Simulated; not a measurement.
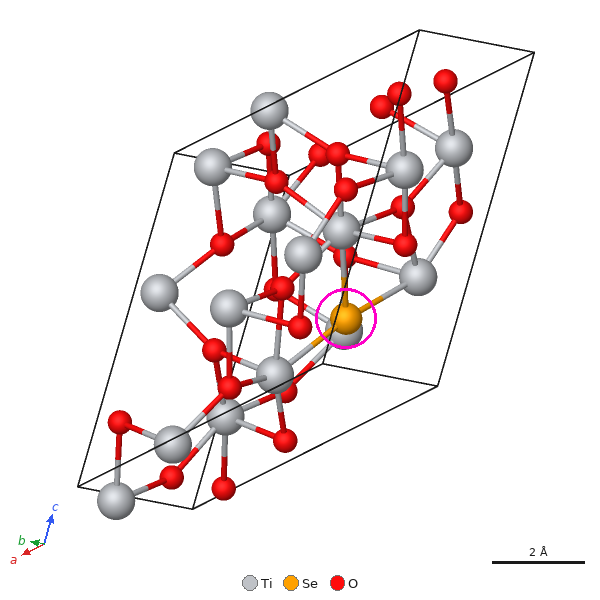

View from a general direction, drawn as a ball-and-stick model. The box is the supercell; atoms on or close to its faces, edges and corners are drawn wherever they repeat. The host is TiO$_{2}$, in a cell of 30 sites, and the cell is neutral. A ring marks the defect's site.

Q: What kind of defect was put in?

A: Selenium on an oxygen site (a substitutional impurity). It is bonded to three Ti in a distorted T-shaped arrangement at about 2.3 to 2.4 Å. Not all metal-metal contacts are counted.

The atoms were relaxed in the host's cell with DFT PBE, scalar-relativistic, plane waves, PAW.

Cost: the PBE relaxation behind this (30 atoms in its input) took 54 s of wall time on 8 threads of Arm Neoverse V2, with a peak memory of 1.3 GiB. The machine was shared with other jobs. The program was a development build.
